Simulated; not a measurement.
Run report: GeSe, single-point calculation

GeSe (Pnma, 8 atoms in the cell), computed with DFT, HSE06, plane waves, PAW, no spin polarisation (unnamed code).

The structure derives from an entry of the Crystallography Open Database. The geometry comes from this level: r2scan-rvv10. Figures and captions count atoms from 1; the log counts them from 0 in places.

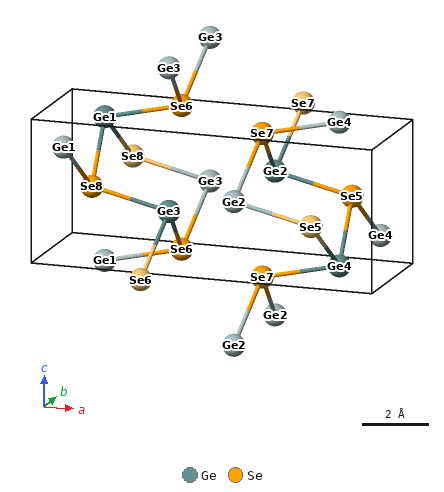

Figure 1. The structure (ball-and-stick view of the cell of the calculation, seen slightly off an axis; neighbours outside the cell are drawn fainter; atoms are numbered from 1 in the order of the input). Near neighbours in the crystal (not all of them lie inside the picture): Ge has 3 Se at 2.56 Å; Se has 3 Ge at 2.56 Å.

**Input file**
```yaml
crystal:
  lattice:
    - [11.0103042339, 0.0, 0.0]
    - [0.0, 3.8043314356, 0.0]
    - [0.0, 0.0, 4.536377452]
  atoms:
    - { symbol: Ge, position: [0.1254375735, 0.75, 0.8860310481] }
    - { symbol: Ge, position: [0.6254375735, 0.75, 0.6139689519] }
    - { symbol: Ge, position: [0.3745624265, 0.25, 0.3860310481] }
    - { symbol: Ge, position: [0.8745624265, 0.25, 0.1139689519] }
    - { symbol: Se, position: [0.8516134864, 0.75, 0.4877997614] }
    - { symbol: Se, position: [0.3516134864, 0.75, 0.0122002386] }
    - { symbol: Se, position: [0.6483865136, 0.25, 0.9877997614] }
    - { symbol: Se, position: [0.1483865136, 0.25, 0.5122002386] }
kpoints:
  mp_grid: { grid: [2, 4, 4] }
  band_path:
    path:
      - [0.0, 0.0, 0.0]
      - [0.5, 0.0, 0.0]
      - [0.5, 0.5, 0.0]
      - [0.0, 0.5, 0.0]
      - [0.0, 0.0, 0.5]
      - [0.5, 0.0, 0.5]
      - [0.5, 0.5, 0.5]
      - [0.0, 0.5, 0.5]
    npoints: 1
hamiltonian:
  xc: hse06
scf:
  occupations: { method: fixed }
  n_extra_bands: 6
output:
  forces: true
  stress: true
  eigenvalues: true
```

Hardware: 4 threads of Arm Neoverse N1, 16 GiB of memory available, shared host.

Launched with:
```bash
dft run input.yaml --threads 4 --pin off --max-ram 5529MiB --backend cpu --events-out ev --progress --plain --runs-dir out
```

**Log**
```
Warning: output.stress: scf.convergence.dr2_threshold = 1e-7 eV (the SCF's general default) is looser than the 8e-10 eV advised for a printed stress (1e-10 eV for each atom of the cell: 8). What an SCF threshold leaves in a stress goes as its square root, and in the free energy as the threshold itself, and one threshold admits the most on a small cell: of the crystals measured, under no hybrid functional and no lock of the moments, on runs that ended without the residual-converged pass, on stresses that held no estimate of that error, the worst erred by over 100 MPa in a component at 1e-7 eV an atom and by under 5 at 1e-10. Set scf.convergence.dr2_threshold to 8e-10 eV or tighter. The threshold is an SCF's pass mark: one that does not reach it within its budget of iterations ends unconverged, or closes short of it on a stop that the run arms, and scf.convergence.dr2_threshold's page says what that costs each kind of run
Warning: output.stress: scf.exx.energy_threshold = 1e-6 eV is looser than the 8e-8 eV advised for a stress under a hybrid functional (1e-8 eV for each atom of the cell: 8). Every SCF of the exchange loop can meet its threshold on dr2 while the loop round them stops early: no threshold on dr2 bounds what that leaves in the stress. Set scf.exx.energy_threshold to 8e-8 eV or tighter. The threshold is the loop's pass mark: a loop that does not reach it within its budget of cycles ends unconverged, and scf.exx.energy_threshold's page has the law
scf.n_extra_bands = 6 over 60 filled bands (N_el = 120.0): the run solves 66 bands
Engine: dft, aarch64-unknown-linux-gnu
Pseudopotentials: kind: paw
Pseudopotential: Ge, paw, valence charge 14, recommended cutoff 420 eV (normal), Ge.paw
Pseudopotential: Se, paw, valence charge 16, recommended cutoff 420 eV (normal), Se.paw
Functional definition: HSE06
  parameter a = 0.25
  parameter omega = 0.11/bohr
  exchange = pbe_x - a*pbe_x_sr(omega) + a*exact_x_sr(omega)
  correlation = pbe_c
davidson cushion auto → on  (no smearing: the cushion is to keep the highest requested band from converging to the state above it; pin scf.eigensolver.cushion to override)
Crystal: 8 atoms, lattice volume = 190.015 Å³
Basis set: ecut = 420 eV, 3735 PW (Γ), exchange–correlation on 150×54×64 points (8 copies of the dense FFT grid, shifted against one another)
Bands: 66, of which v1, the nominal top of the filled ones, is band 60 counted from 1 (59 counted from 0)
Symmetry: 8 space group operations
Space group: Pnma (ITA 62), of the structure as read, at distance tolerance 5.7e-5 Å
k-points: 18 of 32
Non-local potential: Ge, projectors of the file, l = 0: 2, l = 1: 2, l = 2: 3, l = 3: 1
Non-local potential: Se, projectors of the file, l = 0: 2, l = 1: 2, l = 2: 3, l = 3: 1
PAW form: soft (Blöchl's): semilocal exchange-correlation on the pseudo side does not see the compensation charge
PAW frozen core: Ge, regenerated for the run's functional, and the local potential with it (the file was generated under x = pbe(κ = 0.804, μ = 0.2195149727645171), c = pbe(β = 0.06672455060314922))
PAW frozen core: Se, regenerated for the run's functional, and the local potential with it (the file was generated under x = pbe(κ = 0.804, μ = 0.2195149727645171), c = pbe(β = 0.06672455060314922))
PAW one-centre angular grid: Ge, 590 points (default); XC on 64 Gauss nodes
PAW one-centre angular grid: Se, 590 points (default); XC on 64 Gauss nodes
Initial density: superposition of atomic densities (neutral atoms: chi_scale 0, normalization atom), corrected by the library's trained network
Initial wavefunctions: pseudopotential atomic-orbital guess
Functional: x = pbe(κ = 0.804, μ = 0.2195149727645171), c = pbe(β = 0.06672455060314922), warm-up for x = pbe(κ = 0.804, μ = 0.2195149727645171) + 0.25 (exact − pbe) at short range (hse, ω = 0.20786987370883472 Å⁻¹), c = pbe(β = 0.06672455060314922); HSE06 as pw.x's `hse` composes it (authors' and Libxc's form: `xc: wpbeh`)
SCF iter   1: F=—  HF=-39058.015685 eV  |F-HF|=—  |Δ(HF+E_count)|=         —  Δρ=1.38e-3  dr2=4.97e-3  ethr=1.77e-3  ⟨swp⟩=5.8  Hψ=4547  notcnv=0
preconditioner: auto → none  [insulator: Δε(μ)=0.811 eV  Ē_g=8.234 eV  n_scr=56 (ndim 8)  ℏωp=17.0 eV  f_vac=0.003]
SCF iter   2: F=—  HF=-39058.016865 eV  |F-HF|=—  |Δ(HF+E_count)|=   1.18e-3  Δρ=7.11e-4  dr2=9.32e-4  ethr=4.14e-6  ⟨swp⟩=4.1  Hψ=4092  notcnv=0  defer=2
SCF iter   3: F=—  HF=-39058.017036 eV  |F-HF|=—  |Δ(HF+E_count)|=   1.72e-4  Δρ=3.48e-4  dr2=1.40e-4  ethr=7.77e-7  ⟨swp⟩=3.1  Hψ=2969  notcnv=0
SCF iter   4: F=-39058.017256 eV  HF=-39058.017229 eV  |F-HF|=2.75e-5  |Δ(HF+E_count)|=   1.93e-4  Δρ=1.49e-4  dr2=3.01e-5  ethr=1.17e-7  ⟨swp⟩=3.0  Hψ=3079  notcnv=0
SCF 1 stopped early in 4 iterations: F = -39058.017256 eV  dr2 = 3.01e-5
  greatest PAW one-centre occupation: 1.000 electrons in one spin orbital (limit 2), on the Se atom at site 7 (counted from 0), in its partial waves of l = 2
Initial density: handed on by an earlier stage of this run
Initial wavefunctions: those handed on with the density
Functional: x = pbe(κ = 0.804, μ = 0.2195149727645171) + 0.25 (exact − pbe) at short range (hse, ω = 0.20786987370883472 Å⁻¹), c = pbe(β = 0.06672455060314922); HSE06 as pw.x's `hse` composes it (authors' and Libxc's form: `xc: wpbeh`)
Exchange kernel: α = 0.2500, screened, ω = 0.2079 Å⁻¹, Wigner–Seitz truncation, v(0) = 1039.4825 eV·Å³, q-mesh 2×4×4, nearest image of the exchange supercell L = 15.22 Å, pair-density grid 48×18×24, without the augmentation charges, whose exchange is taken in its separable form by FFT convolution over the k-point mesh (sized by the pseudopotential files, 75×27×32 at the most), smooth part of the exact exchange by density-matrix convolution
Frozen-core exchange: fock
SCF iter   1: F=—  HF=-39067.053415 eV  |F-HF|=—  |Δ(HF+E_count)|=         —  Δρ=8.69e-3  dr2=7.31e-2  ethr=2.50e-7  ⟨swp⟩=7.2  Hψ=6558  notcnv=0
preconditioner: auto → none  [insulator: Δε(μ)=1.358 eV  Ē_g=9.481 eV  n_scr=56 (ndim 8)  ℏωp=17.0 eV  f_vac=0.003]
SCF iter   2: F=—  HF=-39066.989026 eV  |F-HF|=—  |Δ(HF+E_count)|=   6.44e-2  Δρ=2.84e-3  dr2=1.38e-2  ethr=2.50e-7  ⟨swp⟩=4.1  Hψ=5005  notcnv=0
SCF iter   3: F=—  HF=-39066.987443 eV  |F-HF|=—  |Δ(HF+E_count)|=   1.58e-3  Δρ=1.13e-3  dr2=5.00e-3  ethr=2.50e-7  ⟨swp⟩=4.0  Hψ=3849  notcnv=0
SCF iter   4: F=—  HF=-39067.022836 eV  |F-HF|=—  |Δ(HF+E_count)|=   3.54e-2  Δρ=1.15e-3  dr2=1.57e-3  ethr=2.50e-7  ⟨swp⟩=4.0  Hψ=4995  notcnv=0
SCF iter   5: F=—  HF=-39067.022101 eV  |F-HF|=—  |Δ(HF+E_count)|=   7.35e-4  Δρ=1.20e-4  dr2=1.86e-4  ethr=2.50e-7  ⟨swp⟩=4.0  Hψ=4189  notcnv=0
SCF iter   6: F=—  HF=-39067.022793 eV  |F-HF|=—  |Δ(HF+E_count)|=   6.93e-4  Δρ=1.83e-4  dr2=7.17e-5  ethr=5.36e-8  ⟨swp⟩=4.0  Hψ=3653  notcnv=0
iter 7 solved again at ethr=1.35e-9 eV; its pass at ethr=5.21e-8 eV (dr2=1.62e-6 eV) is discarded
SCF iter   7: F=-39067.022772 eV  HF=-39067.022773 eV  |F-HF|=6.63e-7  |Δ(HF+E_count)|=   2.05e-5  Δρ=3.20e-5  dr2=9.49e-6  ethr=1.35e-9  ⟨swp⟩=4.0  Hψ=6475  notcnv=0
SCF 2 stopped early in 7 iterations: F = -39067.022772 eV  dr2 = 9.49e-6
  Residual-converged pass: ⟨swp⟩=3.6  Hψ=3291  notcnv=0  max |occ|·‖R‖ = 6.5e-6 eV (tolerance 6.7e-6 eV)  dr2=9.49e-6  dr2_onsite=2.18e-7  max |Δocc| = 0.0e0
hybrid outer 1: dexx = +4.167e-2 eV, tail = 3.17e-4 eV
Exchange kernel: α = 0.2500, screened, ω = 0.2079 Å⁻¹, Wigner–Seitz truncation, v(0) = 1039.4825 eV·Å³, q-mesh 2×4×4, nearest image of the exchange supercell L = 15.22 Å, pair-density grid 48×18×24, without the augmentation charges, whose exchange is taken in its separable form by FFT convolution over the k-point mesh (sized by the pseudopotential files, 75×27×32 at the most), smooth part of the exact exchange by density-matrix convolution
Frozen-core exchange: fock
SCF iter   1: F=—  HF=-39067.023364 eV  |F-HF|=—  |Δ(HF+E_count)|=         —  Δρ=7.44e-5  dr2=1.22e-5  ethr=1.32e-6  ⟨swp⟩=2.7  Hψ=2650  notcnv=0
preconditioner: auto → none  [insulator: Δε(μ)=1.348 eV  Ē_g=9.477 eV  n_scr=56 (ndim 8)  ℏωp=17.0 eV  f_vac=0.003]
SCF iter   2: F=—  HF=-39067.023369 eV  |F-HF|=—  |Δ(HF+E_count)|=   4.55e-6  Δρ=2.79e-5  dr2=2.47e-6  ethr=8.42e-9  ⟨swp⟩=4.0  Hψ=4715  notcnv=0
SCF iter   3: F=—  HF=-39067.023373 eV  |F-HF|=—  |Δ(HF+E_count)|=   4.52e-6  Δρ=2.21e-5  dr2=1.22e-6  ethr=9.81e-10  ⟨swp⟩=4.1  Hψ=3499  notcnv=0  defer=2
SCF iter   4: F=—  HF=-39067.023373 eV  |F-HF|=—  |Δ(HF+E_count)|=   2.74e-7  Δρ=9.08e-6  dr2=3.68e-7  ethr=7.07e-10  ⟨swp⟩=3.0  Hψ=2989  notcnv=0
SCF iter   5: F=—  HF=-39067.023374 eV  |F-HF|=—  |Δ(HF+E_count)|=   1.05e-6  Δρ=5.00e-6  dr2=1.13e-7  ethr=7.77e-11  ⟨swp⟩=4.8  Hψ=3240  notcnv=0  defer=6
SCF iter   6: F=—  HF=-39067.023374 eV  |F-HF|=—  |Δ(HF+E_count)|=   2.50e-8  Δρ=7.93e-7  dr2=4.97e-9  ethr=6.97e-11  ⟨swp⟩=3.1  Hψ=2877  notcnv=0
SCF iter   7: F=-39067.023374 eV  HF=-39067.023374 eV  |F-HF|=1.29e-9  |Δ(HF+E_count)|=   3.07e-8  Δρ=7.70e-7  dr2=1.51e-9  ethr=2.05e-12 (applied; sched 1.00e-12)  ⟨swp⟩=5.2  Hψ=3703  notcnv=0
SCF 3 converged in 7 iterations: F = -39067.023374 eV  dr2 = 1.51e-9
  Residual-converged pass: ⟨swp⟩=2.2  Hψ=2474  notcnv=0  max |occ|·‖R‖ = 8.9e-7 eV (tolerance 8.9e-7 eV)  dr2=1.49e-9  dr2_onsite=6.39e-10  max |Δocc| = 0.0e0
hybrid outer 2: dexx = +7.181e-6 eV, tail = 2.04e-7 eV, Δε = 2.37e-3 eV (about 9.63e-5 eV left of the loop's levels), ΔF = 7.49e-3 eV/Å (tail 1.34e-3)
Exchange kernel: α = 0.2500, screened, ω = 0.2079 Å⁻¹, Wigner–Seitz truncation, v(0) = 1039.4825 eV·Å³, q-mesh 2×4×4, nearest image of the exchange supercell L = 15.22 Å, pair-density grid 48×18×24, without the augmentation charges, whose exchange is taken in its separable form by FFT convolution over the k-point mesh (sized by the pseudopotential files, 75×27×32 at the most), smooth part of the exact exchange by density-matrix convolution
Frozen-core exchange: fock
SCF iter   1: F=—  HF=-39067.023374 eV  |F-HF|=—  |Δ(HF+E_count)|=         —  Δρ=2.65e-6  dr2=8.64e-9  ethr=8.50e-10  ⟨swp⟩=3.7  Hψ=2728  notcnv=0
preconditioner: auto → none  [insulator: Δε(μ)=1.349 eV  Ē_g=9.477 eV  n_scr=56 (ndim 8)  ℏωp=17.0 eV  f_vac=0.004]
SCF iter   2: F=-39067.023374 eV  HF=-39067.023374 eV  |F-HF|=5.82e-10  |Δ(HF+E_count)|=   1.46e-9  Δρ=5.98e-7  dr2=8.02e-10  ethr=6.56e-12  ⟨swp⟩=4.0  Hψ=4139  notcnv=0
SCF 4 converged in 2 iterations: F = -39067.023374 eV  dr2 = 8.02e-10
  Residual-converged pass: ⟨swp⟩=2.0  Hψ=2217  notcnv=0  max |occ|·‖R‖ = 1.4e-6 eV (tolerance 1.8e-6 eV)  dr2=8.07e-10  dr2_onsite=1.05e-9  max |Δocc| = 0.0e0
  greatest PAW one-centre occupation: 1.000 electrons in one spin orbital (limit 2), on the Se atom at site 6 (counted from 0), in its partial waves of l = 2
```

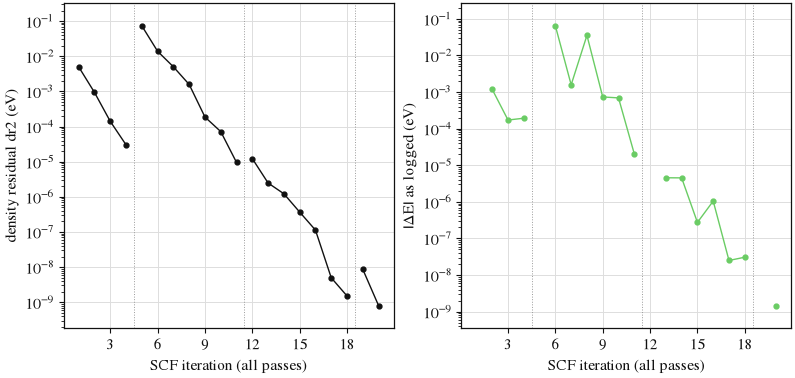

Figure 2. Convergence of the self-consistent field: density residual dr2 and size of the energy change against the SCF iteration. The run starts with a semilocal functional; after that each stretch between dotted lines is one SCF of the hybrid functional between two exact rebuilds of the exchange operator by the outer loop. Early passes are stopped at a loose threshold. The passes take 4, 7, 7 and 2 iterations.

```
hybrid outer 3: dexx = +2.855e-9 eV, tail = 3.75e-9 eV, Δε = 9.75e-5 eV (about 2.69e-5 eV left of the loop's levels), ΔF = 1.99e-4 eV/Å (tail 1.44e-4)
NSCF: frozen V_eff on 8 k-points
hybrid SCF converged: 3 outer / 16 inner (+4 warm-up), last move |dexx| = 2.86e-9 eV, tail = 3.75e-9 eV
Stability not checked: this state was not tested for a lower state beside it, because the functional holds exact exchange (a hybrid, or Hartree-Fock), whose exchange loop this test does not read (fock_operator; see scf.lower_state_search)
Free energy (F): -39067.023374 eV
Frozen-core exchange: fock
Harris-Foulkes:  -39067.023374 eV  (|F-HF|=5.82e-10)
Internal energy: -39067.023374 eV  (E = F + TS)
E sigma→0 (E₀):  -39067.023374 eV
Fermi energy:    7.847120 eV
--- Per-component energies (eV) ---
  E_band       = -2479.283281
  E_kinetic    = 904.297114
  E_local      = -19210.674299  (includes V_loc(G=0)·N_el)
  E_nonlocal   = -725.218214
  E_hartree    = 8947.646221
  E_xc         = -577.352247
  E_vxc        = -520.534683  (∫ρ·V_xc dr)
  E_exx        = -489.579753  (= α·E_x^exact, valence–valence)
  E_paw        = -15357.354865  (= ΣΔE_a)
  E_vpaw       = 156.714645  (= ΣTr[D̂ρ^β])
  E_aug_tail   = -0.001251  (compensation charges beyond the density's cutoff)
  E_ewald      = -12553.040665
  E_core_change = -5.745414  (= ΣΔE_core)
  E_smearing   = -0.000000  (= −TS)
  E_closure    = -0.000001  (closes the sum)
  Σ components = -39067.023374   (vs F -39067.023374, Δ=0.00e0)
--- Forces (eV/Å), atoms counted from 1 ---
  atom   1  Ge     0.02373012     0.00000000     0.00700767
  atom   2  Ge     0.02373012    -0.00000000    -0.00700767
  atom   3  Ge    -0.02373012     0.00000000     0.00700767
  atom   4  Ge    -0.02373012    -0.00000000    -0.00700767
  atom   5  Se    -0.03867081     0.00000000     0.01803464
  atom   6  Se    -0.03867081    -0.00000000    -0.01803464
  atom   7  Se     0.03867081     0.00000000     0.01803464
  atom   8  Se     0.03867081    -0.00000000    -0.01803464
  max |Σ_I F_I| component: 0.00e0 eV/Å
--- Stress (GPa, compression-positive) ---
        0.263007      -0.000000      -0.000000
       -0.000000       0.964484      -0.000000
       -0.000000      -0.000000      -0.127367
  P = ⅓ Tr σ = 0.3667 GPa (3.667 kbar)
--- Band table (eV; the first three rows and the last of 18) ---
  k-point 0: bands = ["-43.6546", "-43.6545", "-43.6543", "-43.6543", "-43.6518", "-43.6517", "-43.6514", "-43.6514", "-43.6107", "-43.6105", "-43.6105", "-43.6103", "-43.6038", "-43.6036", "-43.6036", "-43.6034", "-43.5909", "-43.5908", "-43.5905", "-43.5904", "-19.9285", "-19.9264", "-19.9244", "-19.9234", "-19.9230", "-19.9226", "-19.9216", "-19.9214", "-19.8893", "-19.8884", "-19.8844", "-19.8836", "-19.8799", "-19.8772", "-19.8703", "-19.8676", "-19.8589", "-19.8588", "-19.8562", "-19.8561", "-8.1069", "-7.7552", "-6.5771", "-6.0164", "-1.0523", "-0.4451", "1.5309", "1.9771", "2.0010", "3.5237", "3.7774", "3.9615", "4.2669", "4.6668", "5.6709", "5.7163", "6.2633", "6.7487", "6.8590", "7.8471", "9.1961", "10.8803", "11.0477", "11.2086", "11.4715", "11.5823"]
  k-point 1: bands = ["-43.6545", "-43.6544", "-43.6544", "-43.6543", "-43.6517", "-43.6517", "-43.6515", "-43.6514", "-43.6107", "-43.6105", "-43.6105", "-43.6103", "-43.6038", "-43.6036", "-43.6036", "-43.6034", "-43.5908", "-43.5908", "-43.5906", "-43.5905", "-19.9277", "-19.9257", "-19.9246", "-19.9238", "-19.9234", "-19.9233", "-19.9221", "-19.9221", "-19.8881", "-19.8870", "-19.8846", "-19.8836", "-19.8795", "-19.8776", "-19.8699", "-19.8680", "-19.8588", "-19.8583", "-19.8568", "-19.8565", "-7.8181", "-7.4817", "-6.6509", "-6.2076", "-1.6759", "-0.6677", "-0.0558", "0.8900", "2.4640", "4.3336", "4.6014", "4.9692", "5.0569", "5.0825", "5.7049", "6.0140", "6.1615", "6.7647", "7.4698", "7.6112", "9.5960", "9.9700", "10.5417", "10.9979", "11.2616", "11.4449"]
  k-point 2: bands = ["-43.6544", "-43.6544", "-43.6544", "-43.6544", "-43.6516", "-43.6516", "-43.6515", "-43.6515", "-43.6106", "-43.6106", "-43.6104", "-43.6104", "-43.6037", "-43.6037", "-43.6035", "-43.6035", "-43.5907", "-43.5907", "-43.5906", "-43.5906", "-19.9257", "-19.9257", "-19.9244", "-19.9244", "-19.9239", "-19.9239", "-19.9230", "-19.9230", "-19.8859", "-19.8859", "-19.8846", "-19.8846", "-19.8786", "-19.8786", "-19.8689", "-19.8689", "-19.8580", "-19.8580", "-19.8574", "-19.8574", "-7.1349", "-7.1349", "-6.8156", "-6.8156", "-1.5679", "-1.5679", "-0.3923", "-0.3923", "3.6178", "3.6178", "5.3516", "5.3516", "5.6473", "5.6473", "6.1030", "6.1030", "6.8571", "6.8571", "7.5085", "7.5085", "9.7804", "9.7804", "10.5422", "10.5422", "11.0375", "11.0375"]
  k-point 17: bands = ["-43.6545", "-43.6545", "-43.6545", "-43.6545", "-43.6511", "-43.6511", "-43.6511", "-43.6511", "-43.6104", "-43.6104", "-43.6104", "-43.6104", "-43.6037", "-43.6037", "-43.6037", "-43.6037", "-43.5905", "-43.5905", "-43.5905", "-43.5905", "-19.9299", "-19.9299", "-19.9299", "-19.9299", "-19.9169", "-19.9169", "-19.9169", "-19.9169", "-19.8860", "-19.8860", "-19.8860", "-19.8860", "-19.8766", "-19.8766", "-19.8766", "-19.8766", "-19.8544", "-19.8544", "-19.8544", "-19.8544", "-6.2176", "-6.2176", "-6.2176", "-6.2176", "-0.9476", "-0.9476", "-0.9476", "-0.9476", "2.7268", "2.7268", "2.7268", "2.7268", "3.4655", "3.4655", "3.4655", "3.4655", "6.2410", "6.2410", "6.2410", "6.2410", "11.0717", "11.0717", "11.0717", "11.0717", "13.3811", "13.3811"]
```

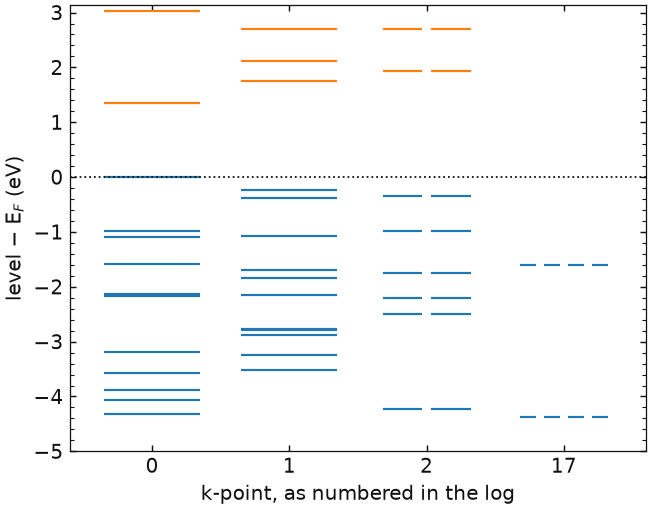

Figure 3. Kohn–Sham levels near the Fermi level (dotted) at the few k-points that the log prints; levels within 0.02 eV of each other stand side by side. Among these points the highest filled and lowest empty levels are 1.35 eV apart, which is the gap on the mesh.

**Results in brief**

- outcome: converged
- space group (tolerance 0.01 Å): Pnma (62)
- electrons treated: 120
- free energy: −39067.0234 eV
- Fermi energy: 7.847 eV
- gap on the k-point mesh: 1.35 eV
- pressure: 0.37 GPa
- largest force (length of the vector): 0.043 eV/Å
- wall time: 5.4 min (CPU time 20 min)
- peak memory: 4 GiB

**Notes**

Warnings of the run: the exchange loop's threshold is looser than advised for the stress; the SCF threshold is looser than advised for the printed stress.
